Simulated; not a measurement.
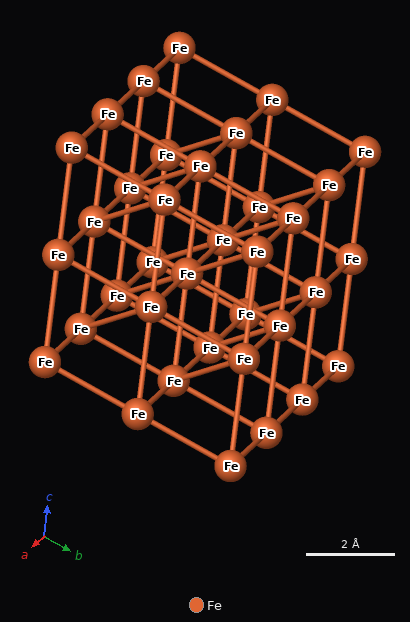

The structure as given in the input (ball-and-stick view of the reduced cell, repeated 3 × 2 × 2, seen slightly off an axis). Near neighbours in the crystal (not all of them lie inside the picture): Fe has 8 Fe at 2.45 to 2.47 Å.

Band-structure calculation, with input and output: Fe

- system: Fe (Fmmm, 1 atom in the cell)
- method: DFT, PBE, PAW with the program's default frozen-core files, scalar-relativistic, spin-polarised

The structure derives from a Materials Project entry. It belongs to a series of runs on one base structure; here: PAW files in place of LAPW. Figures and captions count atoms from 1; the log counts them from 0 in places.

### Input file
```yaml
crystal:
  lattice:
    - [0.0, 1.9417396906, 1.9651051623]
    - [1.4984397099, 0.0, 1.9651051623]
    - [1.4984397099, 1.9417396906, 0.0]
  atoms:
    - { symbol: Fe, position: [0.0, 0.0, 0.0], spin: 3.0 }
magnetization:
  spin_polarized: true
kpoints:
  mp_grid: { grid: [16, 16, 16] }
  band_path:
    path:
      - [0.0, 0.0, 0.0]
      - [0.5, 0.0, 0.5]
      - [0.5, 0.246480624, 0.746480624]
      - [0.5, 0.753519376, 0.253519376]
      - [0.5, 0.5, 0.0]
      - [0.9257107586, 0.5, 0.4257107586]
      - [0.0742892414, 0.5, 0.5742892414]
      - [0.0, 0.5, 0.5]
      - [0.076087883, 0.576087883, 0.5]
    npoints: 14
scf:
  occupations: { method: fermi_dirac, width: 0.05 }
hamiltonian:
  xc: pbe
  pseudopotentials: { kind: paw }
output:
  forces: true
  stress: true
  eigenvalues: true
  efg: { contact_densities: true }
  populations: true
  bader: true
  dos: { projected: true, de: 0.2, e_range: [-14, 8] }
  write_density: true
  write_potential: true
  elf: true
  volumetric_format: npy
```

Machine: 1 thread of Arm Neoverse V1, 24 GiB of memory available, shared host.

Launch command:
```bash
dft run input.yaml --threads 1 --pin off --max-ram 3072MiB --backend cpu --events-out ev --progress --plain --runs-dir out
```

### What the program printed
```
Engine: dft, aarch64-unknown-linux-gnu
Pseudopotentials: kind: paw
Pseudopotential: Fe, paw, valence charge 16, recommended cutoff 420 eV (normal), Fe.paw
Functional definition: PBE
  parameter kappa = 0.804
  parameter beta = 0.06672455060314922
  exchange = pbe_x(kappa = kappa, mu = beta*pi^2/3)
  correlation = pbe_c(beta = beta)
Crystal: 1 atoms, lattice volume = 11.435 Å³
Basis set: ecut = 420 eV, 221 PW (Γ), exchange–correlation on 40×36×36 points (8 copies of the dense FFT grid, shifted against one another)
Bands: 14, of which v1, the nominal top of the filled ones, is band 8 counted from 1 (7 counted from 0)
Symmetry: 8 space group operations
Space group: Fmmm (ITA 69), of the structure as read, at distance tolerance 2.3e-5 Å
Magnetic group: BNS 69.521 (UNI 619), of the structure as read, at distance tolerance 2.3e-5 Å
k-points: 621 of 4096
Non-local potential: Fe, projectors of the file, l = 0: 3, l = 1: 2, l = 2: 3, l = 3: 1
PAW form: soft (Blöchl's): semilocal exchange-correlation on the pseudo side does not see the compensation charge
PAW one-centre angular grid: Fe, 590 points (default); XC on 64 Gauss nodes
Initial density: superposition of atomic densities (chi_scale 0.1, normalization cell)
Starting moments: Σ|m| = 3 μB on 1 of 1 site
Initial wavefunctions: pseudopotential atomic-orbital guess
Functional: x = pbe(κ = 0.804, μ = 0.2195149727645171), c = pbe(β = 0.06672455060314922)
SCF iter   1: F=—  HF=-4480.613983 eV  |F-HF|=—  |Δ(HF+E_count)|=         —  Δρ=1.36e-1 (↑1.36e-1 ↓4.86e-2)  dr2=1.62e0  dr2_m=5.36e-1  M=2.123 μB ∫|m|=2.155 μB  β_m=0.30  ethr=3.10e-3  ⟨swp⟩=4.9  Hψ=83780  notcnv=0
Mixer restart at iter 1: flushing history
preconditioner: auto → none  [metal: Δε(μ)=0.004 eV  Ē_g=14.391 eV  σ=0.050 eV  W_gap=0.02  n_scr=0 (ndim 8)  ℏωp=31.1 eV  f_vac=0.000  D(μ)=1.13/eV (n_scr^D=14)]
SCF iter   2: F=—  HF=-4479.866823 eV  |F-HF|=—  |Δ(HF+E_count)|=   7.47e-1  Δρ=3.14e-2 (↑2.18e-2 ↓3.14e-2)  dr2=4.57e-2  dr2_m=5.25e-2  M=2.314 μB ∫|m|=2.374 μB  β_m=0.30  ethr=3.10e-3  ⟨swp⟩=3.2  Hψ=43544  notcnv=0  defer=1201
SCF iter   3: F=—  HF=-4480.108110 eV  |F-HF|=—  |Δ(HF+E_count)|=   2.41e-1  Δρ=2.40e-2 (↑1.87e-2 ↓2.40e-2)  dr2=3.20e-3  dr2_m=4.57e-2  M=2.261 μB ∫|m|=2.331 μB  β_m=0.59  ethr=2.86e-4  ⟨swp⟩=3.2  Hψ=36625  notcnv=0  defer=1223
SCF iter   4: F=—  HF=-4480.440909 eV  |F-HF|=—  |Δ(HF+E_count)|=   3.33e-1  Δρ=5.51e-3 (↑4.89e-3 ↓5.51e-3)  dr2=5.73e-3  dr2_m=1.10e-3  M=2.222 μB ∫|m|=2.325 μB  β_m=0.73  ethr=2.00e-5  ⟨swp⟩=2.7  Hψ=36879  notcnv=0  defer=1223
SCF iter   5: F=—  HF=-4480.467249 eV  |F-HF|=—  |Δ(HF+E_count)|=   2.63e-2  Δρ=3.36e-3 (↑3.36e-3 ↓2.00e-3)  dr2=2.24e-3  dr2_m=8.22e-5  M=2.211 μB ∫|m|=2.324 μB  β_m=0.79  ethr=2.00e-5  ⟨swp⟩=2.2  Hψ=33851  notcnv=0  defer=1233
SCF iter   6: F=—  HF=-4480.468711 eV  |F-HF|=—  |Δ(HF+E_count)|=   1.46e-3  Δρ=1.84e-4 (↑1.59e-4 ↓1.84e-4)  dr2=4.93e-7  dr2_m=2.71e-6  M=2.202 μB ∫|m|=2.318 μB  β_m=0.89  ethr=1.40e-5  ⟨swp⟩=2.3  Hψ=28940  notcnv=0  defer=1242
SCF iter   7: F=—  HF=-4480.468716 eV  |F-HF|=—  |Δ(HF+E_count)|=   4.79e-6  Δρ=2.45e-5 (↑2.43e-5 ↓2.45e-5)  dr2=4.97e-8  dr2_m=4.23e-8  M=2.202 μB ∫|m|=2.318 μB  β_m=0.95  ethr=3.08e-9  ⟨swp⟩=2.2  Hψ=28101  notcnv=0  defer=1240
SCF iter   8: F=—  HF=-4480.468716 eV  |F-HF|=—  |Δ(HF+E_count)|=   1.82e-7  Δρ=6.25e-6 (↑2.13e-6 ↓6.25e-6)  dr2=1.65e-9  dr2_m=1.34e-9  M=2.202 μB ∫|m|=2.318 μB  β_m=0.97  ethr=3.11e-10  ⟨swp⟩=2.3  Hψ=24339  notcnv=0  defer=1240
SCF iter   9: F=-4480.468716 eV  HF=-4480.468716 eV  |F-HF|=6.14e-10  |Δ(HF+E_count)|=  6.38e-10  Δρ=2.54e-6 (↑2.54e-6 ↓9.51e-7)  dr2=7.04e-10  dr2_m=1.12e-10  M=2.202 μB ∫|m|=2.318 μB  ethr=1.03e-11  ⟨swp⟩=7.4  Hψ=91633  notcnv=0
SCF 1 converged in 9 iterations: F = -4480.468716 eV  dr2 = 7.04e-10
  greatest PAW one-centre occupation: 1.001 electrons in one spin orbital (limit 2), on the Fe atom at site 0 (counted from 0), in its partial waves of l = 1
```

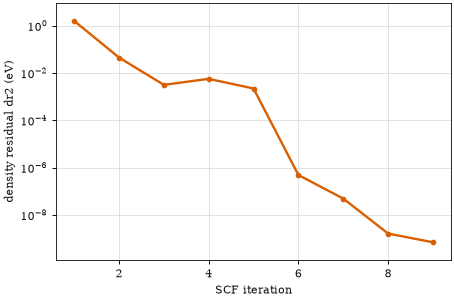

Convergence of the self-consistent field: density residual dr2 against the SCF iteration. The residual falls almost steadily, with no more than small rises.

```
NSCF: frozen V_eff on 113 k-points
SCF converged after 9 iterations
Magnetization: 2.2015 μB (9.1008 up, 6.8992 down)
Absolute magnetization: 2.3178 μB (∫|ρ↑−ρ↓|, with the PAW one-centre terms)
Spin contamination: 0.0377 ħ² per cell (⟨S²⟩ above its minimum at these occupations)
Per-site moments (μB) at R_I (Å): [(2.247560970103643, 1.011733477502028)]
Free energy (F): -4480.468716 eV
Harris-Foulkes:  -4480.468716 eV  (|F-HF|=6.14e-10)
Internal energy: -4480.459451 eV  (E = F + TS)
E sigma→0 (E₀):  -4480.464084 eV
Entropy (-TS):   -0.009265 eV (-9.265 meV/atom)
Fermi energy:    18.406608 eV
--- Per-component energies (eV) ---
  E_band       = -213.731805
  E_kinetic    = 350.320820
  E_local      = -2072.563231  (includes V_loc(G=0)·N_el)
  E_nonlocal   = 218.546752
  E_hartree    = 870.290301
  E_xc         = -117.858490
  E_vxc        = -151.763580  (∫ρ·V_xc dr)
  E_paw        = -1366.311596  (= ΣΔE_a)
  E_vpaw       = -298.852612  (= ΣTr[D̂ρ^β])
  E_aug_tail   = 0.000971  (compensation charges beyond the density's cutoff)
  E_ewald      = -2362.884979
  E_smearing   = -0.009265  (= −TS)
  E_closure    = 0.000000  (closes the sum)
  Σ components = -4480.468716   (vs F -4480.468716, Δ=0.00e0)
--- Forces (eV/Å), atoms counted from 1 ---
  atom   1  Fe     0.00000000     0.00000000    -0.00000000
  max |Σ_I F_I| component: 1.36e-31 eV/Å
--- Stress (GPa, compression-positive) ---
       -5.839510       0.000000       0.000000
        0.000000       3.163779      -0.000000
        0.000000      -0.000000       1.387310
  P = ⅓ Tr σ = -0.4295 GPa (-4.295 kbar)
--- PAW observables at the nuclei: V_zz in 10²¹ V/m², potentials from the cell's mean, atoms counted from 1 ---
  atom   1  Fe V_zz =    +0.701671   η = 0.3333   by run symmetry: allowed
            electrostatic potential = -3212.877690 V   contact ρ = 100579.105307 e/Å³   contact ρ_s (e/Å³): all electrons -3.761939, valence +1.781949
--- Band table (eV; the first three rows and the last of 1242) ---
  k-point 0 ↑: bands = ["-69.6876", "-35.4934", "-35.4838", "-35.4836", "9.8920", "15.9547", "16.0441", "16.3686", "17.0689", "17.4573", "41.6228", "43.1059", "43.3646", "47.6536"]
  k-point 1 ↑: bands = ["-69.6847", "-35.5037", "-35.4930", "-35.4845", "10.0501", "15.9657", "16.0530", "16.3909", "17.0439", "17.4380", "41.1128", "42.5825", "43.1683", "47.1133"]
  k-point 2 ↑: bands = ["-69.6765", "-35.5471", "-35.5071", "-35.4850", "10.5118", "15.9528", "16.0170", "16.5490", "16.9892", "17.3991", "39.1471", "41.7553", "42.9283", "46.2205"]
  k-point 620 ↓: bands = ["-66.9471", "-33.2940", "-33.0406", "-32.8938", "14.7618", "16.2631", "19.3033", "20.3743", "20.5193", "21.0342", "27.5015", "35.5772", "37.3760", "41.2017"]
--- Löwdin populations: 1 site ---
  site symbol       q [e]    m [muB]
     0     Fe     15.7778     2.2718
  spilling = 0.013890 (of n_electrons = 16.000000)
--- Bader charges: 1 site ---
  site symbol  charge [e]  shift [e]    m [muB]
     0     Fe      0.0000     0.0000     2.2015
  estimated error of the sums over rays = 4.4e-7 e
```

### File bader_charges.tsv
```
# site	symbol	x_ang	y_ang	z_ang	partial_charge_e	electrons	volume_ang3	relative_density_drop	shared_charge_e	partial_wave_shift_e	spin_moment_mub
# quadrature_error_electrons = 4.4e-7
0	Fe	0.0000	0.0000	0.0000	0.00000	26.00000	11.44	-	0.00000	0.00000	2.20151
```

### File populations.tsv
```
# site	symbol	l	j	q_up	q_dn
# orbitals = lowdin
# n_electrons = 16.000000
# spilling = 0.013890
0	Fe	0_3S	-	0.992768	0.993075
0	Fe	0_4S	-	0.434452	0.482947
0	Fe	1_3P	-	2.998308	2.997982
0	Fe	2_3D	-	4.599266	2.278961
```

### File rho_z.tsv
```
# z_ang	rho[e/angstrom^3]	rho_spin[e/angstrom^3]
# format = dft-planar-average/11
# lattice	0.000000000	1.941739691	1.965105162
# lattice	1.498439710	0.000000000	1.965105162
# lattice	1.498439710	1.941739691	0.000000000
# sites	1
# site	26	0.000000000	0.000000000	0.000000000
0.000000	3.418730e0	5.206881e-1
0.136260	3.176293e0	4.841390e-1
0.272521	2.564513e0	3.897721e-1
0.408781	1.836404e0	2.736076e-1
0.545042	1.205609e0	1.694109e-1
0.681302	7.608005e-1	9.269148e-2
0.817562	4.974791e-1	4.371095e-2
0.953823	3.693295e-1	1.635387e-2
1.090083	3.193489e-1	3.098861e-3
1.226344	3.069761e-1	-9.101589e-4
1.362604	3.193489e-1	3.098861e-3
1.498864	3.693295e-1	1.635387e-2
1.635125	4.974791e-1	4.371095e-2
1.771385	7.608005e-1	9.269148e-2
1.907646	1.205609e0	1.694109e-1
2.043906	1.836404e0	2.736076e-1
2.180166	2.564513e0	3.897721e-1
2.316427	3.176293e0	4.841390e-1
```

### File v_z.tsv
```
# z_ang	v_es[eV]	v_tot_up[eV]	v_tot_dn[eV]
# format = dft-planar-average/11
# xc	pbe
# density_cutoff_ev	1680
# datasets	Fe=:simpson_from_first_knot:soft
# lattice	0.000000000	1.941739691	1.965105162
# lattice	1.498439710	0.000000000	1.965105162
# lattice	1.498439710	1.941739691	0.000000000
# sites	1
# site	26	0.000000000	0.000000000	0.000000000
0.000000	3.487999e-2	-1.545340e1	-1.499055e1
0.136260	4.833436e-1	-1.485792e1	-1.438778e1
0.272521	1.804523e0	-1.311549e1	-1.262622e1
0.408781	3.923009e0	-1.035379e1	-9.851356e0
0.545042	6.680535e0	-6.805237e0	-6.329774e0
0.681302	9.796115e0	-2.833406e0	-2.460267e0
0.817562	1.285535e1	1.054668e0	1.231425e0
0.953823	1.538198e1	4.258543e0	4.177893e0
1.090083	1.696992e1	6.262003e0	5.958827e0
1.226344	1.748272e1	6.907711e0	6.517076e0
1.362604	1.696992e1	6.262003e0	5.958827e0
1.498864	1.538198e1	4.258543e0	4.177893e0
1.635125	1.285535e1	1.054668e0	1.231425e0
1.771385	9.796115e0	-2.833406e0	-2.460267e0
1.907646	6.680535e0	-6.805237e0	-6.329774e0
2.043906	3.923009e0	-1.035379e1	-9.851356e0
2.180166	1.804523e0	-1.311549e1	-1.262622e1
2.316427	4.833436e-1	-1.485792e1	-1.438778e1
```

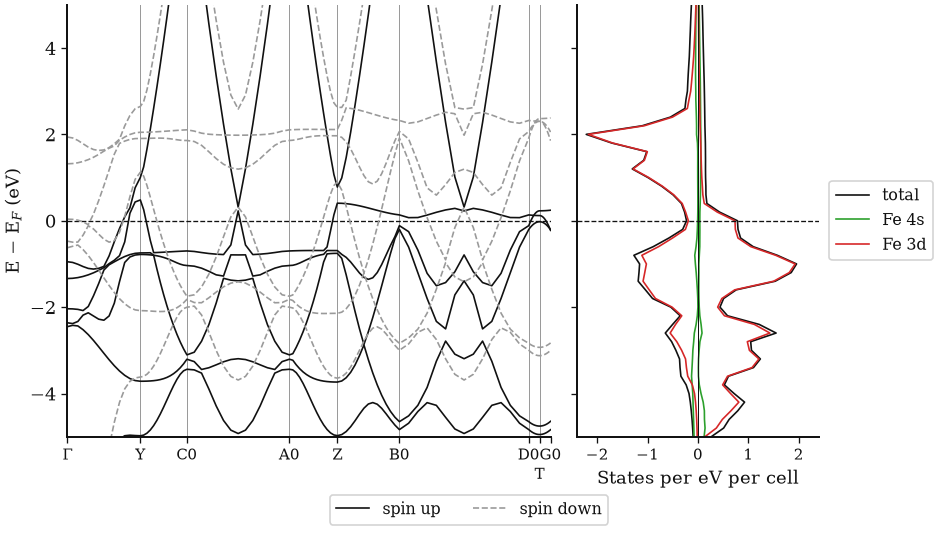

Band structure along Γ–Y–C0–A0–Z–B0–D0–T–G0 and density of states (projected on Löwdin-orthogonalised atomic shells), with energies from the Fermi level. Bands cross the Fermi level: a metal at this level of theory.

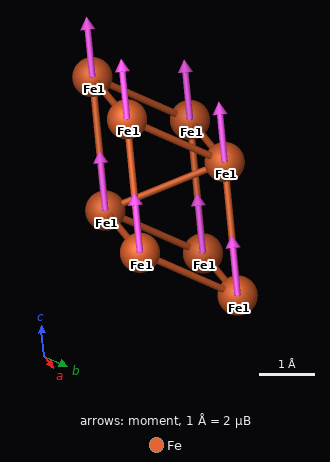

Magnetic moments of the sites as pink arrows (ball-and-stick view of the reduced cell, seen slightly off an axis; atoms are numbered from 1 in the order of the input); small moments hardly show. The run is collinear, so the axis drawn is arbitrary. Site moments: Fe1 (2.25 μB). They are counted near the atoms and needn't add up to the moment of the cell.

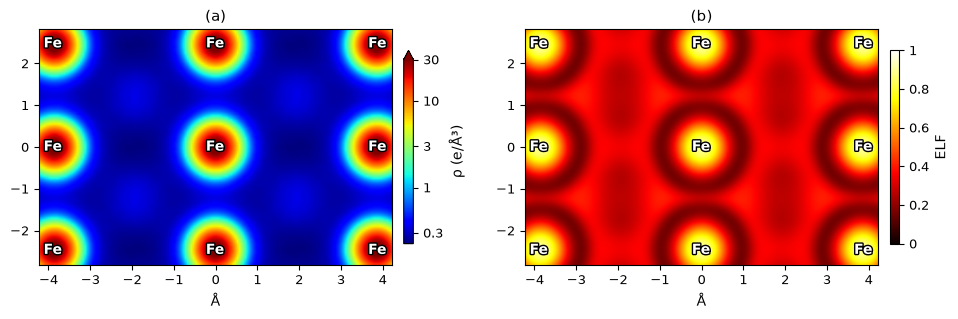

(a) valence electron density; (b) ELF on the (101) plane of the conventional cell. Fe–Fe (2.47 Å): the density is about 0.35 e/Å³ at the midpoint; the ELF is about 0.25 at the midpoint; no shared electron pair. Away from the nuclei the density in this plane falls to 0.23 e/Å³ at its lowest. The strong features right at Fe lie inside the PAW spheres (semicore, d or f shells) and say nothing about bonding. The plotted fields are those of the smooth pseudo-waves, so they aren't physical inside the PAW spheres.

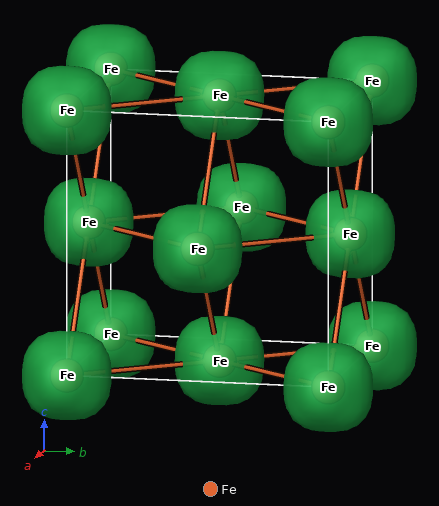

Isosurfaces of the spin density (up minus down) at +0.5 (green) and −0.5 e/Å³ (red), seen slightly off an axis. Sticks mark near contacts. The outline is the cell set on symmetry axes. The cell of the calculation (1 atoms) carries 2.2 μB net. Only one sign reaches the isovalue.

### Results in brief

- outcome: converged
- space group (tolerance 0.01 Å): Fmmm (69)
- electrons treated: 16
- free energy: −4480.4687 eV
- Fermi energy: 18.407 eV
- net moment of the cell: 2.20 μB
- integrated absolute moment: 2.32 μB
- pressure: −0.43 GPa
- field gradient V_zz (10²¹ V/m²): Fe 0.70
- electronic character: metal
- largest force (length of the vector): under 0.001 eV/Å
- wall time: 38 s
- peak memory: 0.48 GiB
